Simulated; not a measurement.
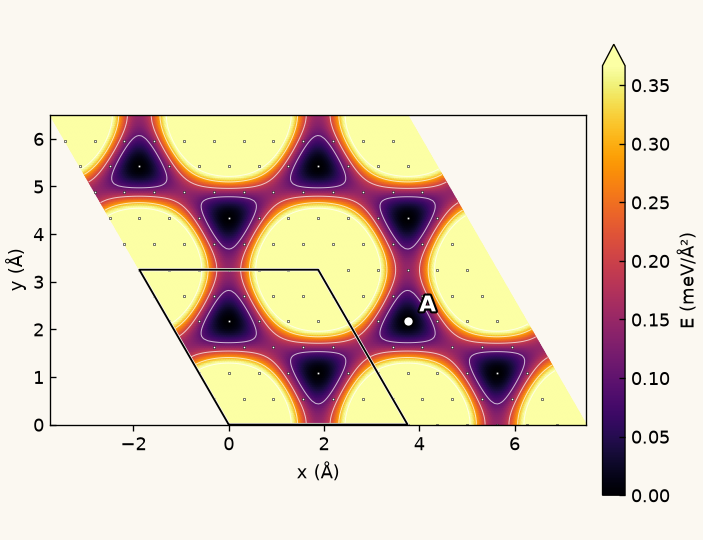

A bilayer of two ZrSe₂ sheets (1T type), the upper one turned by 180 degrees about the normal (6 atoms in the cell). The upper layer of a bilayer is slid over the lower one; relaxed at each slide: nothing; the origin of the map has Se4 above Se3; the distance between the facing planes is held at 3.71 Å. Places are given modulo a cell vector. The map is drawn in real space over the plane of the slide. Grid: 6 × 6 points; 7 points were computed and 29 follow by symmetry. Energies: meV/Å², counted from the lowest grid point. At a held distance the lowest stacking need not be the one that binds best once the distance relaxes. Level of theory: DFT PBE+D3(BJ), scalar-relativistic, plane waves, PAW. Settings: cutoff 420 eV, k-mesh 9×9×1, gaussian smearing 0.05 eV, no spin polarisation.

In the figure: a smooth colour map with a few white contour lines, dots at the grid points, the outline of one cell of the 2 × 2 shown, one colour for all values above the top of the scale, the point A. Between grid points the surface is interpolated.

Find the lowest pass out of the well at A.

The easiest path leads from the well at (2/6, 4/6) of the cell vectors to a well of about the same depth at (4/6, 2/6) of the cell vectors. Its highest point lies about 0.15 meV/Å² above the bottom of the first well on the interpolated surface, at (0/6, 3/6) of the cell vectors. This is the barrier on the constrained surface; relaxing the other coordinates would change it.

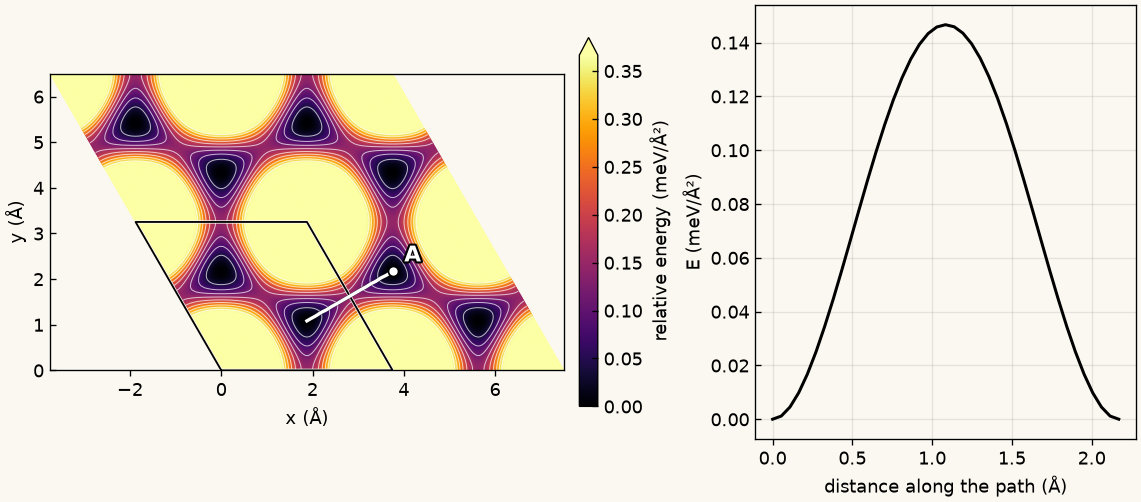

The picture shows a smooth colour map with a few white contour lines, a line along the lowest path, the outline of one cell of the 2 × 2 shown, one colour for all values above the top of the scale, the energy along the path at the right. Between grid points the surface is interpolated.

PAW datasets: the set soft_1.

Run time: the run behind this (6 atoms in its input) needed 14 min of wall time on one thread of AMD EPYC 7571. The command was `dft run input.yaml --threads 1 --pin off --max-ram 3072MiB --backend cpu --events-out ev --progress --plain --runs-dir out`. The host was shared with other jobs. The program was a development build.
